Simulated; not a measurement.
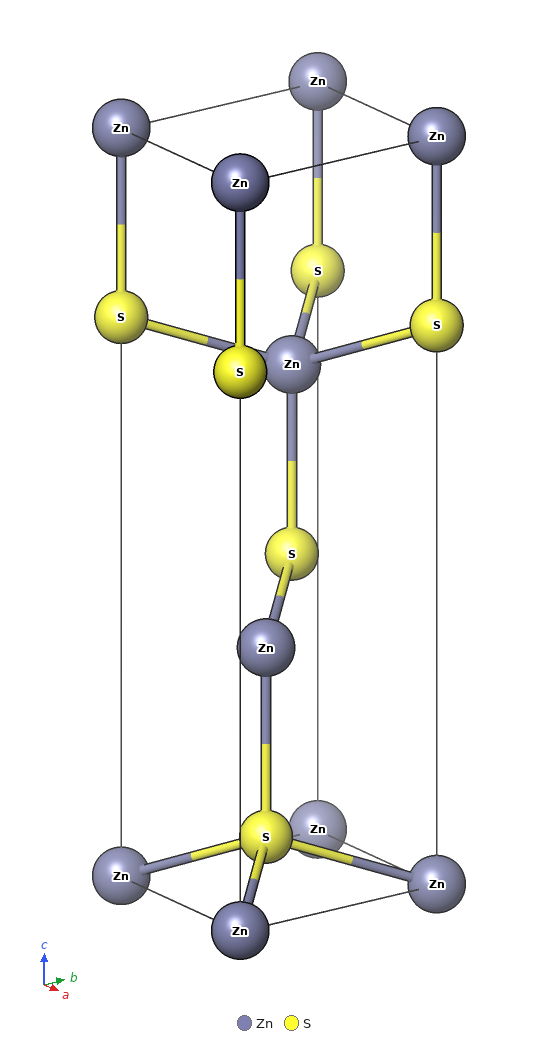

Ball-and-stick drawing of the structure, looking slightly off an axis. Atoms at the boundary of the conventional unit cell (the box) are drawn once for each face, edge or corner they touch.

The bonds drawn are S–Zn up to 2.93 Å (cut-off distances).

Question: What is the chemical formula?

Answer: ZnS. The cell holds 3 Zn, 3 S, counting shared atoms by their share.

Question: To which atoms is each Zn bonded?

Answer: Each Zn has four S in a tetrahedral arrangement.

Question: Does the bonding give isolated units, chains, sheets or a framework?

Answer: The bonds build a three-dimensional framework.

It derives from a structure based on an entry of the Crystallography Open Database. It was relaxed with DFT PBEsol, scalar-relativistic, plane waves, PAW under a constraint or pressure on the cell, so some stress remains.

The PBEsol cell relaxation behind this (2 atoms in its input) took 23 s on one thread (processor not recorded). The program was a development build.
